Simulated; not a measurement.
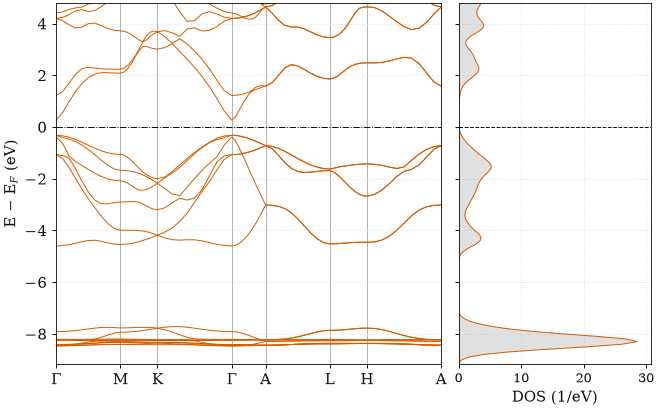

Band structure and density of states. Energies are counted from the Fermi level. The path runs straight from each named point to the next. The DOS curve is built from the levels of the k mesh with Gaussians 0.55 eV wide, which also blur the band edges; ripples of that width can come from the mesh.

> Which Bravais lattice do the labels of the path belong to?

A hexagonal (primitive) lattice: the path Γ–M–K–Γ–A–L–H–A runs through the special points of its Brillouin zone.

System: wurtzite CdTe, space group P6_3mc (No. 186), 4 atoms in the cell; a = 4.633 Å, c = 7.602 Å (hexagonal axes).

Computed with an electronic-structure code: PBEsol, all-electron LAPW, no spin polarisation, no spin-orbit coupling, 7×7×4 k mesh.

> What does the band structure say about the gap?

The material is gapped. The gap along this path is 0.59 eV and direct: both edges lie at Γ.

> What are the direct gaps at H, A and M?

The direct gaps are 3.91 eV at H, 2.30 eV at A and 3.14 eV at M.

> How many bands meet at the valence-band top?

Two bands meet at the valence-band top at Γ: it is doubly degenerate (spin aside). The next level lies only 0.07 eV lower.

> How much do the top valence band and the lowest conduction band disperse along the path?

The top valence band spans 1.7 eV and the lowest conduction band 3.0 eV.

Spin-orbit coupling is left out, which matters for Te. LDA, GGA and most meta-GGA functionals understate gaps. The usual form of CdTe is zincblende.

The PBEsol band structure behind this (4 atoms in its input) needed 80 s on 2 threads of Intel Xeon at 2.5 GHz (Skylake/Cascade Lake), with a peak memory of 0.51 GiB. Launch command: `dft run input.yaml --threads 2 --pin off --max-ram 8192MiB --backend cpu --events-out ev --progress --plain --runs-dir out`. The host was shared, and the program was a development build.
